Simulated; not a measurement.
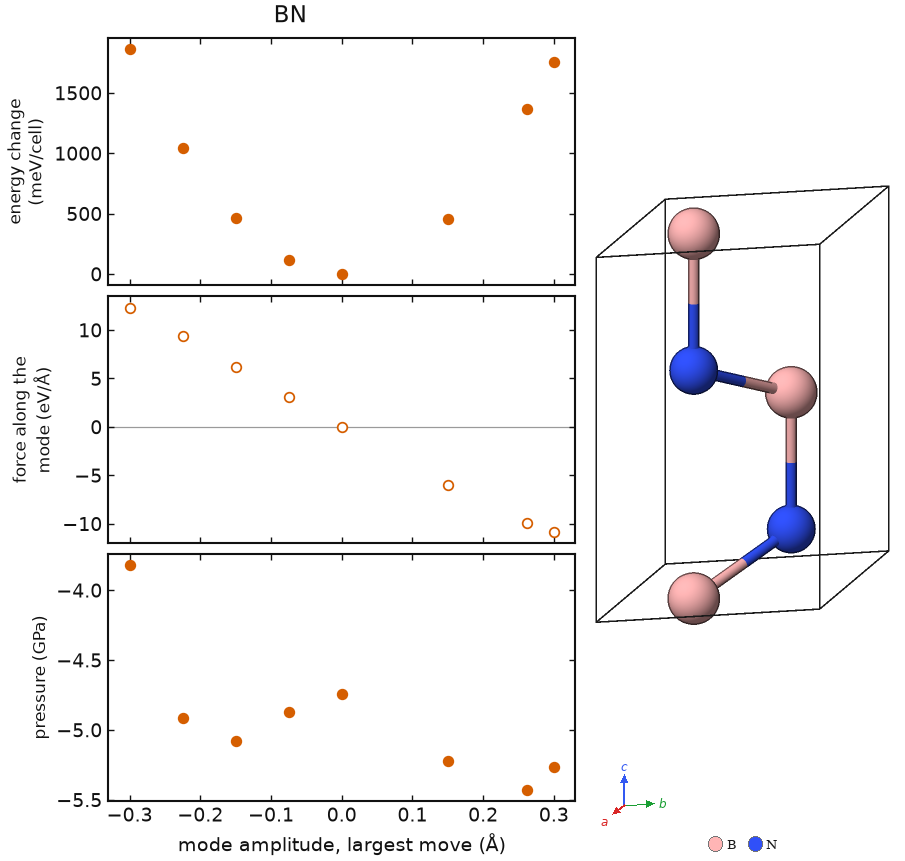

The plot gives the computed energy change, force along the mode and pressure against mode amplitude for BN, space group P6_3mc (No. 186). The cell is drawn beside the plot.

Structure:
```
CELL_PARAMETERS angstrom
2.55394 0.00000 0.00000
-1.27697 2.21178 0.00000
0.00000 0.00000 4.22685
ATOMIC_POSITIONS crystal
B 0.66667 0.33333 0.99972
B 0.33333 0.66667 0.49972
N 0.66667 0.33333 0.62528
N 0.33333 0.66667 0.12528
```

Displacement pattern for amplitude 1 (x, y, z for each atom, in the order of the cell):
| atom | x | y | z |
| --- | --- | --- | --- |
| B1 | 0.00 | −0.94 | 0.00 |
| B2 | 0.00 | 0.94 | 0.00 |
| N3 | 0.00 | 1.00 | 0.00 |
| N4 | 0.00 | −1.00 | 0.00 |

How it was computed, with an electronic-structure code: a normal mode of the cell frozen into a crystal at growing amplitude, by plane-wave density functional theory with PAW datasets, free energies less that of the undisturbed cell, pressure positive in compression; scalar-relativistic. Level: r2SCAN, no spin polarisation.

```
       setting                   value
   wave cutoff                  500 eV
        k mesh                 12×12×6
   occupations                Gaussian
smearing width                 0.05 eV
       k shift  (0, 0, 0) (mesh steps)
         start                as given
```

The points at mode amplitude 0.0750 Å and 0.2250 Å are left out of the plot. What values does the calculation give there?

```tsv
mode amplitude, largest move (Å)	energy change (meV/cell)	force along the mode (eV/Å)	pressure (GPa)
0.0750	114.4	-3.0	-4.887
0.2250	1012.4	-8.8	-5.453
```

Note: reference crystal is not relaxed.

Timing: 10 of the runs behind this (r2SCAN single point; inputs of 4 atoms) needed 1.5 to 10 s of wall time each (median 1.6 s), on 2 threads of AMD EPYC 9R45 (Zen 5) or Intel Xeon at 2.5 GHz (Skylake/Cascade Lake). Launch command: `dft run input.yaml --threads 2 --pin off --max-ram 5120MiB --backend cpu --events-out ev --progress --plain --runs-dir out`. The hosts were shared, so the times are rough. The program was a development build.
